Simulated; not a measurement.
# A series of single points on MoN2

System: MoN2 (P4bm, 6 atoms in the cell).
Method: DFT PBE, scalar-relativistic, plane waves, PAW, no spin polarisation.

The 7 runs differ only in the geometry, by a shift of atoms along one path in a fixed cell. The shift s is measured from run 4: N3 moves along the Cartesian direction (0.00, 0.00, 1.00), and N4, N5 and N6 with it in fixed proportion. The structure derives from a Materials Project entry.

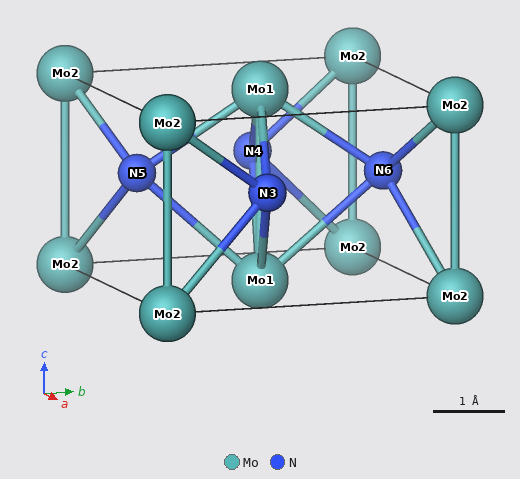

Figure 1. The structure of run 4 (ball-and-stick view of the cell of the calculation, seen slightly off an axis; atoms are numbered from 1 in the order of the input).

**Input of run 4**
```yaml
crystal:
  lattice:
    - [4.3330619473, 0.0, 0.0]
    - [0.0, 4.3330619473, 0.0]
    - [0.0, 0.0, 2.7518917152]
  atoms:
    - { symbol: Mo, position: [0.5, 0.5, 0.0] }
    - { symbol: Mo, position: [0.0, 0.0, 0.0] }
    - { symbol: "N", position: [0.8879039728, 0.3879039728, 0.5681349484] }
    - { symbol: "N", position: [0.1120960272, 0.6120960272, 0.5681349484] }
    - { symbol: "N", position: [0.3879039728, 0.1120960272, 0.5681349484] }
    - { symbol: "N", position: [0.6120960272, 0.8879039728, 0.5681349484] }
basis:
  ecutwfc: 420
kpoints:
  mp_grid: { grid: [12, 12, 18] }
hamiltonian:
  xc: pbe
scf:
  occupations: { method: gaussian, width: 0.15 }
output:
  forces: true
  stress: true
  eigenvalues: true
```

Command:
```bash
dft run input.yaml --threads 1 --pin off --max-ram 2560MiB --backend cpu --events-out ev --progress --plain --runs-dir out
```

Run 3 differs from it as follows:
```diff
-    - { symbol: "N", position: [0.8879039728, 0.3879039728, 0.5681349484] }
-    - { symbol: "N", position: [0.1120960272, 0.6120960272, 0.5681349484] }
-    - { symbol: "N", position: [0.3879039728, 0.1120960272, 0.5681349484] }
-    - { symbol: "N", position: [0.6120960272, 0.8879039728, 0.5681349484] }
+    - { symbol: "N", position: [0.8879039728, 0.3879039728, 0.5454232989] }
+    - { symbol: "N", position: [0.1120960272, 0.6120960272, 0.5454232989] }
+    - { symbol: "N", position: [0.3879039728, 0.1120960272, 0.5454232989] }
+    - { symbol: "N", position: [0.6120960272, 0.8879039728, 0.5454232989] }
```

**Results, with one run withheld**

```tsv
run	shift s of N3 (Å)	free energy per atom, from the lowest run given (meV)	pressure (GPa)	force along the path (eV/Å)
1	−0.6875	302.11	39.06	9.404
2	−0.4375	30.55	10.06	3.608
3	−0.0625	?	?	?
4	0.0000	0.00	5.70	−2.286
5	0.1250	75.55	15.63	−5.055
6	0.1875	135.93	22.36	−6.531
7	0.2500	211.51	30.20	−7.971
```

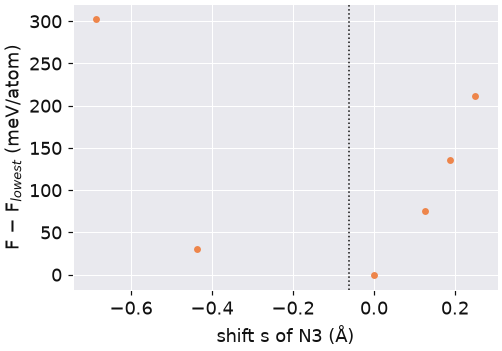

Figure 2. Free energy per atom of the runs given; the dotted line marks run 3.

What should run 3 give?

A cubic polynomial in the coordinate, fitted to the 6 runs given, misses them by at most 5.33 meV per atom. With x = s + 0.0938, it reads F = −42.283 + 266.14 x + 1371.2 x² − 89.071 x³ (meV per atom). At run 3 it gives −32.61 meV per atom, and the run itself gives −17.97. The slope of the fit gives a force −dF/ds of −2.110 eV/Å along the path (summed over the atoms that move), and the printed forces give −1.215 eV/Å. The fit has its minimum at s = −0.1899 Å.

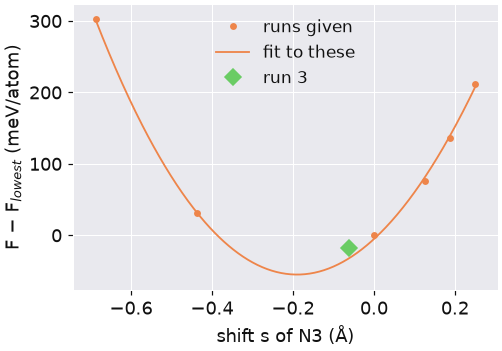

Figure 3. The fit and the withheld run.

**Output, shortened to warnings, some set-up lines, iterations and results (run 3)**
```
Basis set: ecut = 420 eV, 1009 PW (Γ), exchange–correlation on 60×60×40 points (8 copies of the dense FFT grid, shifted against one another)
Symmetry: 8 space group operations
k-points: 280 of 2592 (time reversal used)
Initial density: superposition of atomic densities (neutral atoms: chi_scale 0, normalization atom), corrected by the library's trained network
[...]
SCF iter   1: F=—  HF=-11447.366874 eV  |F-HF|=—  |Δ(HF+E_count)|=         —  Δρ=1.76e-2  dr2=1.80e-1  ethr=1.77e-3  ⟨swp⟩=5.0  Hψ=34798  notcnv=0
SCF iter   2: F=—  HF=-11447.343906 eV  |F-HF|=—  |Δ(HF+E_count)|=   2.30e-2  Δρ=8.49e-3  dr2=4.01e-2  ethr=3.76e-4  ⟨swp⟩=1.0  Hψ=10640  notcnv=0
SCF iter   3: F=—  HF=-11447.337873 eV  |F-HF|=—  |Δ(HF+E_count)|=   6.03e-3  Δρ=1.74e-3  dr2=8.23e-4  ethr=8.36e-5  ⟨swp⟩=2.1  Hψ=10572  notcnv=0
SCF iter   4: F=—  HF=-11447.337740 eV  |F-HF|=—  |Δ(HF+E_count)|=   1.32e-4  Δρ=2.66e-4  dr2=3.87e-5  ethr=1.71e-6  ⟨swp⟩=2.6  Hψ=12842  notcnv=0
SCF iter   5: F=—  HF=-11447.337836 eV  |F-HF|=—  |Δ(HF+E_count)|=   9.58e-5  Δρ=7.10e-5  dr2=2.63e-6  ethr=8.06e-8  ⟨swp⟩=2.1  Hψ=12154  notcnv=0
SCF iter   6: F=—  HF=-11447.337836 eV  |F-HF|=—  |Δ(HF+E_count)|=   7.82e-8  Δρ=1.42e-5  dr2=1.40e-7  ethr=5.48e-9  ⟨swp⟩=2.7  Hψ=12991  notcnv=0
SCF iter   7: F=-11447.337836 eV  HF=-11447.337836 eV  |F-HF|=3.53e-10  |Δ(HF+E_count)|=   2.71e-9  Δρ=2.73e-6  dr2=3.34e-9  ethr=2.08e-10  ⟨swp⟩=7.4  Hψ=30956  notcnv=0
SCF 1 converged in 7 iterations: F = -11447.337836 eV  dr2 = 3.34e-9
SCF converged after 7 iterations
Free energy (F): -11447.337836 eV
Harris-Foulkes:  -11447.337836 eV  (|F-HF|=3.53e-10)
Internal energy: -11447.316290 eV  (E = F + TS)
E sigma→0 (E₀):  -11447.327063 eV
Entropy (-TS):   -0.021546 eV (-3.591 meV/atom)
Fermi energy:    19.087780 eV
--- Per-component energies (eV) ---
  E_band       = -12.770927
  E_kinetic    = 1410.171323
  E_local      = -2022.453896  (includes V_loc(G=0)·N_el)
  E_nonlocal   = 466.958782
  E_hartree    = 629.836427
  E_xc         = -608.146649
  E_vxc        = -765.079978  (∫ρ·V_xc dr)
  E_paw        = -6909.982020  (= ΣΔE_a)
  E_vpaw       = -362.039908  (= ΣTr[D̂ρ^β])
  E_aug_tail   = 0.000443  (compensation charges beyond the density's cutoff)
  E_ewald      = -4413.700699
  E_smearing   = -0.021546  (= −TS)
  E_closure    = 0.000000  (closes the sum)
  Σ components = -11447.337836   (vs F -11447.337836, Δ=0.00e0)
--- Forces (eV/Å), atoms counted from 1 ---
  atom   1  Mo     0.00000000    -0.00000000     0.60730475
  atom   2  Mo     0.00000000     0.00000000     0.60730475
  atom   3  N      0.04010473     0.04010473    -0.30365243
  atom   4  N     -0.04010473    -0.04010473    -0.30365243
  atom   5  N      0.04010473    -0.04010473    -0.30365243
  atom   6  N     -0.04010473     0.04010473    -0.30365243
  max |Σ_I F_I| component: 2.02e-7 eV/Å
--- Stress (GPa, compression-positive) ---
        1.969765       0.000000      -0.000000
        0.000000       1.969765       0.000000
       -0.000000       0.000000       3.799985
  P = ⅓ Tr σ = 2.5798 GPa (25.798 kbar)
```

Run times: 7 timed runs behind this (PBE single point; inputs of 6 atoms) took 17 to 18 s of wall time each (median 17 s), on one thread of Intel Xeon 6975P-C (Granite Rapids). The hosts were shared, and the program was a development build.
